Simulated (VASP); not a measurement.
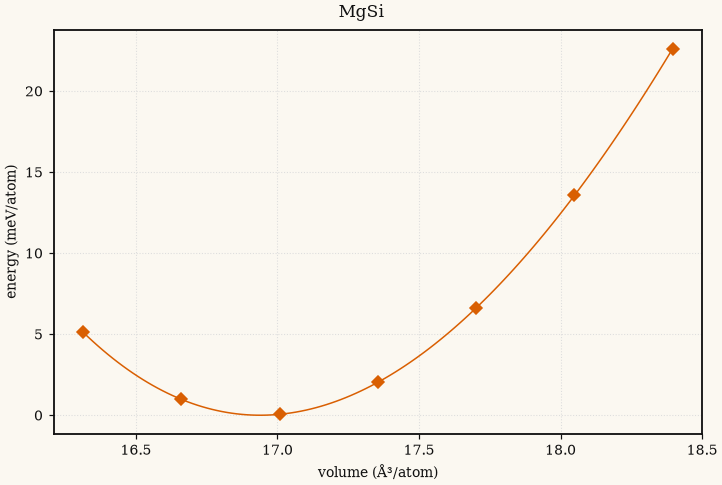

Plotted: energy against volume for MgSi, space group P4/mmm (No. 123).

Starting cell:
```xyz
2
Lattice="2.9084 0.0000 0.0000 0.0000 2.9084 0.0000 0.0000 0.0000 4.1034" Properties=species:S:1:pos:R:3 pbc="T T T"
Si    1.4542    1.4542    2.0517
Mg    0.0000    0.0000    0.0000
```

Method: plane-wave DFT, no spin polarisation; energies at scaled volumes of the given cell, shape and fractions fixed, counted from the fit's minimum, third-order Birch-Murnaghan fit (VASP 6.6.1). Level: PBEsol.

k mesh 9×9×7; occupations Fermi–Dirac; smearing width 0.05 eV; potentials VASP PAW PBE potentials, recommended; wave cutoff 520 eV.

From this curve and the settings, what does the calculation give for the pressure at the same points?

The pressure falls from 2.70 GPa at volume 16.31 Å³/atom to −4.64 GPa at 18.40 Å³/atom, and changes sign near 16.94 Å³/atom.

| volume (Å³/atom) | pressure (GPa) |
| --- | --- |
| 16.31 | 2.70 |
| 16.66 | 1.14 |
| 17.01 | −0.27 |
| 17.35 | −1.54 |
| 17.70 | −2.69 |
| 18.05 | −3.72 |
| 18.40 | −4.64 |

Caveats: the atomic fractions, and in a volume scan the shape, are frozen while scaling, which makes layered, chain and framework solids too stiff.

Wall-clock times with 2 atoms in the input: PBEsol equation of state (7 runs), 9.8 to 71 s each; PBEsol single point, 10 s. They ran on one MPI rank of Intel Xeon Platinum 8259CL (Skylake/Cascade Lake). Launch command: `mpirun -np 1 vasp_std > vasp.out`. The times give a sense of scale, and aren't a controlled comparison. The hosts were shared, so the times are rough.
